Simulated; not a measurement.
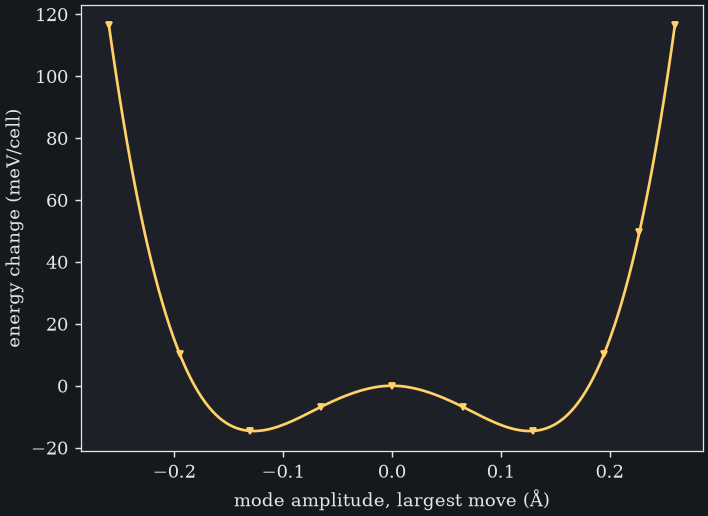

The plot gives the computed energy change against mode amplitude.

Method: a normal mode of the cell frozen into a crystal at growing amplitude, by plane-wave density functional theory with PAW datasets, free energies less that of the undisturbed cell, pressure positive in compression; scalar-relativistic. Level: r2SCAN, no spin polarisation.

> For which of these solids was it computed?
A. TiO₂, I4_1/amd (No. 141), 11.4 Å³/atom
B. AlCu₃, Fm-3m (No. 225), 12.1 Å³/atom
C. SnSe, P4/nmm (No. 129), 50.5 Å³/atom

C, SnSe: energy change from −14.6 meV/cell to 116.4 meV/cell. The others give: AlCu₃, energy change from 0.0 meV/cell to 718.3 meV/cell; TiO₂, energy change from 0.0 meV/cell to 254.8 meV/cell.

Timing: 21 of the runs behind this (r2SCAN single point) took 28 s to 2.3 min of wall time each (median 88 s), on 2 threads of AMD EPYC (Zen 3) or Intel Xeon at 2.5 GHz (Skylake/Cascade Lake). Shared hosts; development build.
